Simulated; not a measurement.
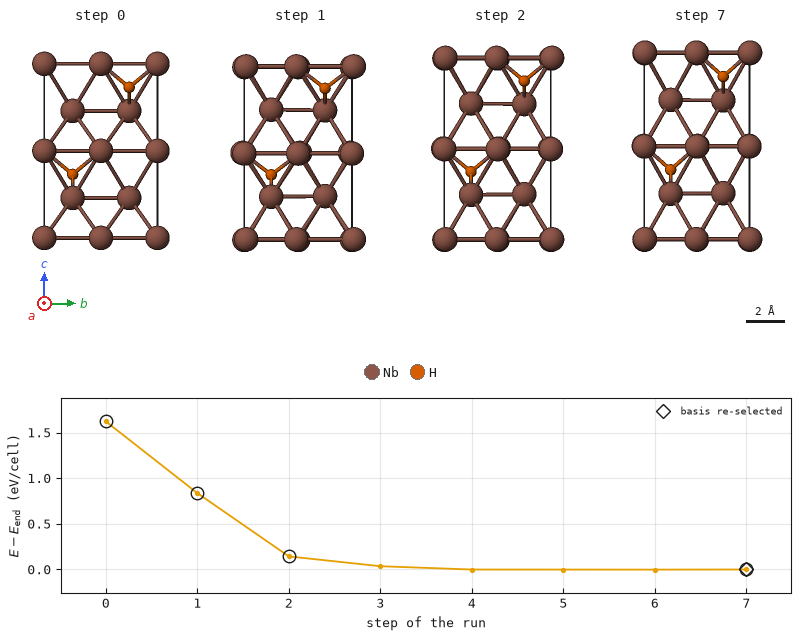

Frames of a relaxation of solid Nb$_{8}$H (set up in I-4m2) (coarse preliminary run), marked on the history of the run. Style: ball-and-stick. Shown: the conventional cell (2 times the calculation's cell), along the a axis. Lengths and directions refer to the drawn axes.

Case: 1 H put on empty site 2 of 8 host cells, relaxed.

All numbers below come from DFT PBE, scalar-relativistic, plane waves, PAW.

The input:
```yaml
crystal:
  lattice:
    - [0.0, 4.2176881596, 4.2176881596]
    - [4.5907693998, 0.0, 4.2176881596]
    - [4.5907693998, 4.2176881596, 0.0]
  atoms:
    - { symbol: Nb, position: [-1.0e-10, 1.0e-10, 1.0e-10] }
    - { symbol: Nb, position: [-0.0203169234, 0.0203169234, 0.5203169234] }
    - { symbol: Nb, position: [-0.0203169234, 0.5203169234, 0.0203169234] }
    - { symbol: Nb, position: [-1.0e-10, 0.5000000001, 0.5000000001] }
    - { symbol: Nb, position: [0.4999999999, 1.0e-10, 1.0e-10] }
    - { symbol: Nb, position: [0.4796830766, 0.0203169234, 0.5203169234] }
    - { symbol: Nb, position: [0.4796830766, 0.5203169234, 0.0203169234] }
    - { symbol: Nb, position: [0.4999999999, 0.5000000001, 0.5000000001] }
    - { symbol: H, position: [0.1148415382, 0.1351584618, 0.1351584618] }
basis:
  ecutwfc: 420
kpoints:
  mp_grid: { grid: [4, 4, 4] }
hamiltonian:
  xc: pbe
scf:
  occupations: { method: gaussian, width: 0.1 }
output:
  forces: true
  stress: true
  eigenvalues: true
relax:
  adjacent_minimum: "off"
  f_tol: 0.0325
  max_steps: 70
  cell: { stress_tol: 0.24 }
```

Run as
```bash
dft run input.yaml --threads 2 --pin off --max-ram 5120MiB --backend cpu --events-out ev --progress --plain --runs-dir out
```

Q: What happens along the run?

A: The energy falls by 1.622 eV per cell of the calculation in 6 accepted moves (7 points after the start). The largest force component goes from 1 to 0.0081 eV/Å. The pressure goes from −8.10 to −0.01 GPa. At 1 point the geometry stayed and the basis and grid were re-selected for the new cell (energy shift of 1.4 meV per cell of the calculation at most each time). The largest moves relative to the cell, 0.096 Å, are those of Nb4, Nb6, Nb7 and Nb8. Nb7 goes along +c. H stays in place. The drawn cell changes as follows: a = b 5.965 → 5.546 Å (−7.0 %), c 9.182 → 9.841 Å (+7.2 %); the volume changes by −7.3 %. Some distances before and after: Nb1–Nb5 2.982 → 2.713 Å, Nb4–Nb8 2.982 → 2.761 Å, Nb1–Nb4 2.982 → 2.773 Å, Nb4–Nb8 (another image) 2.982 → 2.785 Å. Bond angles that change, for instance: Nb1–H9–Nb5 100.5° → 96.6°, Nb1–H9–Nb2 114.2° → 116.3°. The space group stays I-4m2 (No. 119). From step 0 to 1: Nb atoms move most (0.12 Å), volume −10.1 %, energy −0.785 eV per cell of the calculation. From step 1 to 2: Nb atoms move most (0.04 Å), volume +3.0 %, energy −0.693 eV per cell of the calculation. From step 2 to 7: Nb atoms move most (0.03 Å), volume +0.2 %, energy −0.143 eV per cell of the calculation.

The PBE cell relaxation behind this (9 atoms in its input) took 38 s of wall time on 2 threads of Arm Neoverse V2, with a peak memory of 0.48 GiB. The machine was shared, so the time is rough. The program was a development build.
